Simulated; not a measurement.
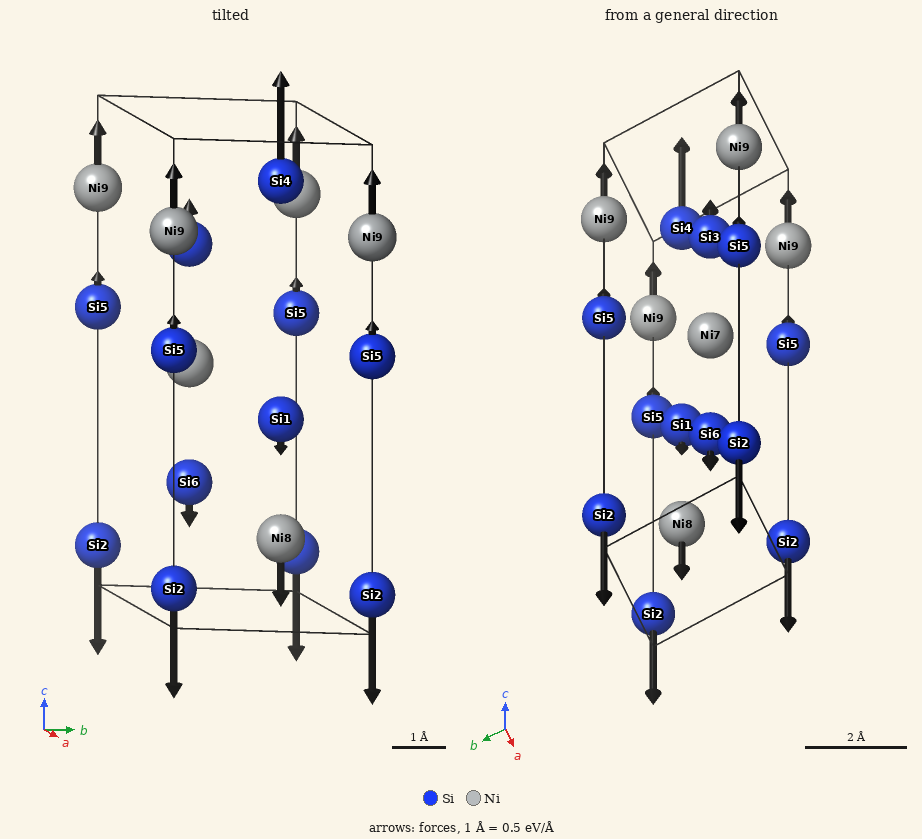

The image is a spheres-only drawing of a crystal, viewed slightly off an axis and from a general direction. One simulation cell is framed, with atoms on its boundary repeated. The arrows are the computed forces on the atoms.

System: Si2Ni. Method used: unnamed code, DFT PBEsol, scalar-relativistic, plane waves, PAW. It ran with a 420 eV plane-wave basis, a 14×14×5 sampling of the Brillouin zone, Gaussian smearing of 0.15 eV, no spin polarisation (a spin-restricted run, not always the ground state).

**Is the structure at a minimum of the energy?**

No. The atoms still feel forces of up to about 0.87 eV/Å, far above a usual threshold of 0.01 to 0.03 eV/Å.

**On which atom is the force largest?**

Si2 and Si4, about 0.87 eV/Å.

The model was built from a structure as deposited in the Crystallography Open Database. The cell was then strained or its atoms displaced on purpose. The program was used for an electronic-structure calculation on it.

Cost: a run of the PBEsol single point behind this (9 atoms in its input) took 18 s (wall time) on 2 threads of Intel Xeon Platinum 8259CL (Skylake/Cascade Lake), with a peak memory of 0.77 GiB. The host was shared, so the time is rough. The program was a development build.
